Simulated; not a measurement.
# Run report: LiW14Se28 (charge +1), single-point calculation (part 1 of 2)

System: LiW14Se28 (defect cell, 43 atoms in the cell, total charge +1).
Method: DFT, PBE, dispersion d3bj, plane waves, PAW, Ueff = 4 eV on W d, no spin polarisation (unnamed code).

The structure derives from a Materials Project entry.

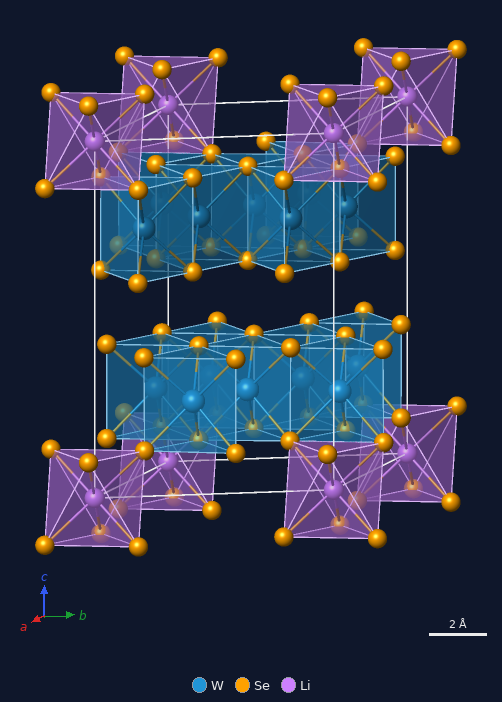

*The structure (polyhedral view of the cell of the calculation, seen slightly off an axis; polyhedra are completed across the faces of the cell). An atom can appear more than once, as a periodic image.*

## Input file
```yaml
crystal:
  lattice:
    - [6.558081161, 5.6794648854, 0.0]
    - [1.6395202902, -8.5191973282, 0.0]
    - [0.0, 0.0, -12.7928249833]
  atoms:
    - { symbol: W, position: [0.5213564655, 0.9045281946, 0.7469864891] }
    - { symbol: W, position: [0.383171729, 0.4786435345, 0.7469864891] }
    - { symbol: W, position: [0.239150093, 0.0480843063, 0.7468732606] }
    - { symbol: W, position: [0.8089342133, 0.760849907, 0.7468732606] }
    - { symbol: W, position: [0.6666666667, 0.3333333333, 0.7475744224] }
    - { symbol: W, position: [0.0954718054, 0.616828271, 0.7469864891] }
    - { symbol: W, position: [0.9519156937, 0.1910657867, 0.7468732606] }
    - { symbol: W, position: [0.3333333333, 0.6666666667, 0.2524255776] }
    - { symbol: W, position: [0.1910657867, 0.239150093, 0.2531267394] }
    - { symbol: W, position: [0.0480843063, 0.8089342133, 0.2531267394] }
    - { symbol: W, position: [0.616828271, 0.5213564655, 0.2530135109] }
    - { symbol: W, position: [0.4786435345, 0.0954718054, 0.2530135109] }
    - { symbol: W, position: [0.9045281946, 0.383171729, 0.2530135109] }
    - { symbol: W, position: [0.760849907, 0.9519156937, 0.2531267394] }
    - { symbol: Se, position: [0.3333333333, 0.6666666667, 0.615039061] }
    - { symbol: Se, position: [0.1909818842, 0.2389267922, 0.6158331339] }
    - { symbol: Se, position: [0.047944908, 0.8090181158, 0.6158331339] }
    - { symbol: Se, position: [0.6196944637, 0.5238652294, 0.6153893204] }
    - { symbol: Se, position: [0.4761347706, 0.0958292343, 0.6153893204] }
    - { symbol: Se, position: [0.9041707657, 0.3803055363, 0.6153893204] }
    - { symbol: Se, position: [0.7610732078, 0.952055092, 0.6158331339] }
    - { symbol: Se, position: [0.5242727992, 0.9043000085, 0.1206193595] }
    - { symbol: Se, position: [0.3800272092, 0.4757272008, 0.1206193595] }
    - { symbol: Se, position: [0.2423912974, 0.0486534596, 0.1227890082] }
    - { symbol: Se, position: [0.8062621622, 0.7576087026, 0.1227890082] }
    - { symbol: Se, position: [0.6666666667, 0.3333333333, 0.120705288] }
    - { symbol: Se, position: [0.0956999915, 0.6199727908, 0.1206193595] }
    - { symbol: Se, position: [0.9513465404, 0.1937378378, 0.1227890082] }
    - { symbol: Se, position: [0.3333333333, 0.6666666667, 0.879294712] }
    - { symbol: Se, position: [0.1937378378, 0.2423912974, 0.8772109918] }
    - { symbol: Se, position: [0.0486534596, 0.8062621622, 0.8772109918] }
    - { symbol: Se, position: [0.6199727908, 0.5242727992, 0.8793806405] }
    - { symbol: Se, position: [0.4757272008, 0.0956999915, 0.8793806405] }
    - { symbol: Se, position: [0.9043000085, 0.3800272092, 0.8793806405] }
    - { symbol: Se, position: [0.7576087026, 0.9513465404, 0.8772109918] }
    - { symbol: Se, position: [0.5238652294, 0.9041707657, 0.3846106796] }
    - { symbol: Se, position: [0.3803055363, 0.4761347706, 0.3846106796] }
    - { symbol: Se, position: [0.2389267922, 0.047944908, 0.3841668661] }
    - { symbol: Se, position: [0.8090181158, 0.7610732078, 0.3841668661] }
    - { symbol: Se, position: [0.6666666667, 0.3333333333, 0.384960939] }
    - { symbol: Se, position: [0.0958292343, 0.6196944637, 0.3846106796] }
    - { symbol: Se, position: [0.952055092, 0.1909818842, 0.3841668661] }
    - { symbol: Li, position: [0.0, 0.0, 0.0] }
  host:
    lattice:
      - [3.2790405805, 0.0, 0.0]
      - [-1.6395202902, 2.8397324427, 0.0]
      - [0.0, 0.0, 12.7928249833]
    atoms:
      - { symbol: W, position: [0.6666666667, 0.3333333333, 0.2500159354] }
      - { symbol: W, position: [0.3333333333, 0.6666666667, 0.7499840646] }
      - { symbol: Se, position: [0.3333333333, 0.6666666667, 0.3816758324] }
      - { symbol: Se, position: [0.6666666667, 0.3333333333, 0.8816435266] }
      - { symbol: Se, position: [0.3333333333, 0.6666666667, 0.1183564734] }
      - { symbol: Se, position: [0.6666666667, 0.3333333333, 0.6183241676] }
total_charge: 1
basis:
  xc_grid: 2
  precision: f64
kpoints:
  mp_grid: { grid: [2, 2, 2], shift: [0.0, 0.0, 0.0] }
hamiltonian:
  xc: pbe
  dispersion: d3bj
  hubbard: { sites: [{ species: W, l: d, u_eff: 4.0 }], double_counting: amf }
  pseudopotentials: { kind: paw, source: jth }
scf:
  occupations: { method: gaussian, width: 0.01 }
  eigensolver: { kind: davidson }
output:
  forces: true
  eigenvalues: true
```

Machine: 4 threads of AMD EPYC (Zen 3), 24 GiB of memory available, shared host.

Launched with:
```bash
dft run input.yaml --threads 4 --pin off --max-ram 10240MiB --backend cpu --events-out ev --progress --plain --runs-dir out
```

## The program's output
```
Warning: [file] the checks of this W dataset prove no rule for summing its radial tables, as where they were carried onto another mesh than they were made on, and Gregory's rule is taken, under which a leading mesh point left out moves its sums only by what lay on the interval it spanned. That does not make them correct, and they differ from Quantum ESPRESSO's on this file; a re-export a fraction of a mesh step off can move them. hamiltonian.pseudopotentials.radial_quadrature: simpson_from_first_knot sums it by `pw.x`'s rule; on a PAW file no value gives `pw.x`'s numbers. What more to know: hamiltonian.pseudopotentials.radial_quadrature, in the input reference
Warning: [file] the checks of this Se dataset prove no rule for summing its radial tables, as where they were carried onto another mesh than they were made on, and Gregory's rule is taken, under which a leading mesh point left out moves its sums only by what lay on the interval it spanned. That does not make them correct, and they differ from Quantum ESPRESSO's on this file; a re-export a fraction of a mesh step off can move them. hamiltonian.pseudopotentials.radial_quadrature: simpson_from_first_knot sums it by `pw.x`'s rule; on a PAW file no value gives `pw.x`'s numbers. What more to know: hamiltonian.pseudopotentials.radial_quadrature, in the input reference
Warning: [file] the checks of this Li dataset prove no rule for summing its radial tables, as where they were carried onto another mesh than they were made on, and Gregory's rule is taken, under which a leading mesh point left out moves its sums only by what lay on the interval it spanned. That does not make them correct, and they differ from Quantum ESPRESSO's on this file; a re-export a fraction of a mesh step off can move them. hamiltonian.pseudopotentials.radial_quadrature: simpson_from_first_knot sums it by `pw.x`'s rule; on a PAW file no value gives `pw.x`'s numbers. What more to know: hamiltonian.pseudopotentials.radial_quadrature, in the input reference
W: projections on atomic orbitals take those of the free atom [Kr 4d10 4f14] 5s2 5p6 5d4 6s2 6p0, of charge +0.00 (hamiltonian.pseudopotentials.projection_atoms); the dataset's partial waves leave at most 3.7e-6 of an orbital's norm unspanned inside its sphere
Se: projections on atomic orbitals take those of the free atom [Ar 3d10] 4s2 4p4, of charge +0.00 (hamiltonian.pseudopotentials.projection_atoms); the dataset's partial waves leave at most 6.4e-8 of an orbital's norm unspanned inside its sphere
Li: projections on atomic orbitals take those of the free atom 1s2 2s1 2p0, of charge +0.00 (hamiltonian.pseudopotentials.projection_atoms); the dataset's partial waves leave at most 8.9e-14 of an orbital's norm unspanned inside its sphere
Engine: dft, x86_64-unknown-linux-gnu
Pseudopotentials: kind: paw
Pseudopotential: W, paw, valence charge 14, recommended cutoff 1290 eV (normal), W.paw
Pseudopotential: Se, paw, valence charge 6, recommended cutoff 270 eV (normal), Se.paw
Pseudopotential: Li, paw, valence charge 3, recommended cutoff 1170 eV (normal), Li.paw
Functional definition: PBE
  parameter kappa = 0.804
  parameter beta = 0.06672455060314922
  exchange = pbe_x(kappa = kappa, mu = beta*pi^2/3)
  correlation = pbe_c(beta = beta)
davidson cushion auto → off  (block headroom 43 ≥ Hubbard manifold empty extent 42; pin scf.eigensolver.cushion to override)
Crystal: 43 atoms, lattice volume = 833.851 Å³
Basis set: ecut = 1290 eV, 87735 PW (Γ), exchange–correlation on 250×250×384 points (8 copies of the dense FFT grid, shifted against one another)
Bands: 226, of which v1, the nominal top of the filled ones, is band 183 counted from 1 (182 counted from 0)
Symmetry: 6 space group operations
Space group: P-3 (ITA 147), of the structure as read, at distance tolerance 9.4e-5 Å
k-points: 4 of 8
Non-local potential: W, projectors of the file, l = 0: 2, l = 1: 2, l = 2: 2
Non-local potential: Se, projectors of the file, l = 0: 2, l = 1: 2
Non-local potential: Li, projectors of the file, l = 0: 3, l = 1: 2
PAW form: soft (Blöchl's): semilocal exchange-correlation on the pseudo side does not see the compensation charge
PAW one-centre angular grid: W, 590 points (default); XC on 131 of its mesh's 977 points in the sphere
PAW one-centre angular grid: Se, 110 points (default); XC on 96 Gauss nodes
PAW one-centre angular grid: Li, 110 points (default); XC on 64 Gauss nodes
Initial density: superposition of atomic densities (chi_scale 0.1, normalization cell, long waves of neutral atoms scaled as one to the charged cell's electrons under a Hubbard term (reshape's long-wave potential 0.18 eV rms, cloud 2.82 Å wide))
Initial wavefunctions: pseudopotential atomic-orbital guess
Functional: x = pbe(κ = 0.804, μ = 0.2195149727645171), c = pbe(β = 0.06672455060314922)
iter 1 solved again at ethr=9.59e-3 eV; its pass at ethr=1.00e-1 eV (dr2=3.51e1 eV) is discarded
SCF iter   1: F=—  HF=-217201.968319 eV  |F-HF|=—  |Δ(HF+E_count)|=         —  Δρ=3.50e-2  dr2=3.53e1  ethr=9.59e-3  ⟨swp⟩=2.2  Hψ=5216  notcnv=0
preconditioner: auto → Resta (q_TF=auto, 2.378 Å⁻¹)  ε∞=7.6  [insulator: Δε(μ)=1.008 eV  Ē_g=7.955 eV  σ=0.010 eV  W_gap=1.00  n_scr=182 (ndim 8)  ℏωp=20.4 eV  f_vac=0.000  D(μ)=0.00/eV (n_scr^D=0)  ε∞_Penn≈7.6]
SCF iter   2: F=—  HF=-217196.726201 eV  |F-HF|=—  |Δ(HF+E_count)|=    5.24e0  Δρ=2.10e-2  dr2=6.22e0  ethr=9.59e-3  ⟨swp⟩=3.2  Hψ=1898  notcnv=0
SCF iter   3: F=—  HF=-217195.509073 eV  |F-HF|=—  |Δ(HF+E_count)|=    1.22e0  Δρ=7.69e-3  dr2=1.14e0  ethr=1.70e-3  ⟨swp⟩=4.8  Hψ=2282  notcnv=0  defer=3
SCF iter   4: F=—  HF=-217195.366374 eV  |F-HF|=—  |Δ(HF+E_count)|=   1.43e-1  Δρ=2.92e-3  dr2=1.52e-1  ethr=3.12e-4  ⟨swp⟩=7.5  Hψ=2283  notcnv=0
SCF iter   5: F=—  HF=-217195.376237 eV  |F-HF|=—  |Δ(HF+E_count)|=   9.86e-3  Δρ=1.94e-3  dr2=7.64e-2  ethr=4.16e-5  ⟨swp⟩=7.8  Hψ=2333  notcnv=0
iter 6 solved again at ethr=1.83e-6 eV; its pass at ethr=2.09e-5 eV (dr2=6.69e-3 eV) is discarded
SCF iter   6: F=—  HF=-217195.378085 eV  |F-HF|=—  |Δ(HF+E_count)|=   1.85e-3  Δρ=6.24e-4  dr2=6.60e-3  ethr=1.83e-6  ⟨swp⟩=7.8  Hψ=3833  notcnv=0
SCF iter   7: F=—  HF=-217195.380258 eV  |F-HF|=—  |Δ(HF+E_count)|=   2.17e-3  Δρ=1.65e-4  dr2=6.50e-4  ethr=1.80e-6  ⟨swp⟩=5.5  Hψ=2144  notcnv=0
SCF iter   8: F=—  HF=-217195.380605 eV  |F-HF|=—  |Δ(HF+E_count)|=   3.48e-4  Δρ=9.77e-5  dr2=2.10e-4  ethr=1.77e-7  ⟨swp⟩=3.5  Hψ=2018  notcnv=0
SCF iter   9: F=—  HF=-217195.380646 eV  |F-HF|=—  |Δ(HF+E_count)|=   4.02e-5  Δρ=4.70e-5  dr2=5.22e-5  ethr=5.75e-8  ⟨swp⟩=3.2  Hψ=1815  notcnv=0
SCF iter  10: F=—  HF=-217195.380652 eV  |F-HF|=—  |Δ(HF+E_count)|=   6.25e-6  Δρ=2.02e-5  dr2=8.54e-6  ethr=1.43e-8  ⟨swp⟩=3.0  Hψ=1847  notcnv=0
SCF iter  11: F=—  HF=-217195.380653 eV  |F-HF|=—  |Δ(HF+E_count)|=   1.55e-6  Δρ=5.59e-6  dr2=3.99e-7  ethr=2.33e-9  ⟨swp⟩=4.0  Hψ=1859  notcnv=0
SCF iter  12: F=-217195.380654 eV  HF=-217195.380654 eV  |F-HF|=1.34e-8  |Δ(HF+E_count)|=   3.63e-7  Δρ=1.51e-6  dr2=3.89e-8  ethr=1.09e-10  ⟨swp⟩=4.0  Hψ=2557  notcnv=0
SCF 1 converged in 12 iterations: F = -217195.380654 eV  dr2 = 3.89e-8
  Residual-converged pass: ⟨swp⟩=3.0  Hψ=1659  notcnv=0  max |occ|·‖R‖ = 6.3e-6 eV (tolerance 6.7e-6 eV)  dr2=4.01e-8  dr2_onsite=2.68e-9  max |Δocc| = 0.0e0
  greatest PAW one-centre occupation: 0.998 electrons in one spin orbital (limit 2), on the W atom at site 12 (counted from 0), in its partial waves of l = 0
```

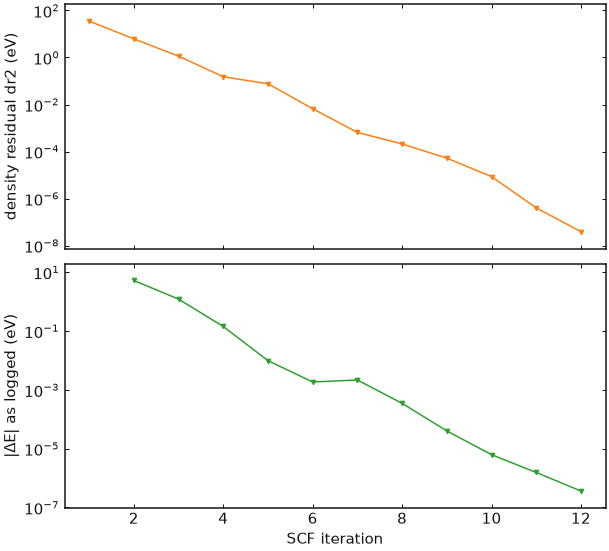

*Convergence of the self-consistent field: density residual dr2 and size of the energy change against the SCF iteration.*

The residual falls at every step.

```
SCF converged after 12 iterations
Free energy (F): -217195.380654 eV
Harris-Foulkes:  -217195.380654 eV  (|F-HF|=1.34e-8)
Internal energy: -217195.380654 eV  (E = F + TS)
E sigma→0 (E₀):  -217195.380654 eV
Fermi energy:    11.757735 eV
--- Per-component energies (eV) ---
  E_band       = -2714.524391
  E_kinetic    = 5272.409296
  E_local      = -22519.138549  (includes V_loc(G=0)·N_el)
  E_nonlocal   = 3721.151431
  E_hartree    = 10221.812301
  E_xc         = -7760.868543
  E_vxc        = -4388.177309  (∫ρ·V_xc dr)
  E_hubbard    = -0.495645  (on-site DFT+U / exact-exchange correction)
  E_vhub       = -0.991279  (the Hubbard potential's part of the band-sum identity)
  E_paw        = -183277.029665  (= ΣΔE_a)
  E_vpaw       = -5243.382962  (= ΣTr[D̂ρ^β])
  E_aug_tail   = 0.000091  (compensation charges beyond the density's cutoff)
  E_ewald      = -22832.696752
  E_disp       = -20.524618  (pairwise vdW)
  E_smearing   = -0.000000  (= −TS)
  E_closure    = 0.000000  (closes the sum)
  E_deformation_potential = 17.347157  (in the stress; not in F)
  Σ components = -217195.380654   (vs F -217195.380654, Δ=0.00e0)
DFT+U double counting: amf (around mean field; hamiltonian.hubbard.double_counting)
--- Forces (eV/Å), atoms counted from 1 ---
  atom   1  W     -0.02205366    -0.01148543     0.01687847
  atom   2  W      0.02097350    -0.01335631     0.01687847
  atom   3  W      0.01708084     0.00110268     0.02112333
  atom   4  W     -0.00949536     0.01424110     0.02112333
  atom   5  W      0.00000000     0.00000000    -0.01581432
  atom   6  W      0.00108016     0.02484174     0.01687847
  atom   7  W     -0.00758547    -0.01534378     0.02112333
  atom   8  W     -0.00000000    -0.00000000     0.01581432
  atom   9  W      0.00949536    -0.01424110    -0.02112333
  atom  10  W      0.00758547     0.01534378    -0.02112333
  atom  11  W     -0.02097350     0.01335631    -0.01687847
  atom  12  W      0.02205366     0.01148543    -0.01687847
  atom  13  W     -0.00108016    -0.02484174    -0.01687847
  atom  14  W     -0.01708084    -0.00110268    -0.02112333
  atom  15  Se     0.00000000     0.00000000     0.03981926
  atom  16  Se    -0.00245077     0.00042135     0.03098889
  atom  17  Se     0.00086048    -0.00233310     0.03098889
  atom  18  Se     0.00191857    -0.00083271     0.04008392
  atom  19  Se    -0.00168043    -0.00124518     0.04008392
  atom  20  Se    -0.00023814     0.00207789     0.04008392
  atom  21  Se     0.00159028     0.00191175     0.03098889
  atom  22  Se    -0.00350841     0.00368464     0.02989607
  atom  23  Se    -0.00143679    -0.00488070     0.02989607
  atom  24  Se    -0.01245720    -0.00861788     0.05110837
  atom  25  Se     0.01369191    -0.00647931     0.05110837
  atom  26  Se     0.00000000    -0.00000000     0.02431189
  atom  27  Se     0.00494520     0.00119605     0.02989607
  atom  28  Se    -0.00123471     0.01509719     0.05110837
  atom  29  Se    -0.00000000     0.00000000    -0.02431189
  atom  30  Se    -0.01369191     0.00647931    -0.05110837
  atom  31  Se     0.00123471    -0.01509719    -0.05110837
  atom  32  Se     0.00143679     0.00488070    -0.02989607
  atom  33  Se     0.00350841    -0.00368464    -0.02989607
  atom  34  Se    -0.00494520    -0.00119605    -0.02989607
  atom  35  Se     0.01245720     0.00861788    -0.05110837
  atom  36  Se     0.00168043     0.00124518    -0.04008392
  atom  37  Se    -0.00191857     0.00083271    -0.04008392
  atom  38  Se    -0.00159028    -0.00191175    -0.03098889
  atom  39  Se     0.00245077    -0.00042135    -0.03098889
  atom  40  Se     0.00000000    -0.00000000    -0.03981926
  atom  41  Se     0.00023814    -0.00207789    -0.04008392
  atom  42  Se    -0.00086048     0.00233310    -0.03098889
  atom  43  Li     0.00000000     0.00000000     0.00000000
  max |Σ_I F_I| component: 1.70e-16 eV/Å
--- Band table (eV) ---
```

Timing: the unnamed-code run behind this (43 atoms in its input) took 2.4 min of wall time on 4 threads of AMD EPYC 7B13 (Zen 3). The machine was shared, and the unnamed code was a development build.
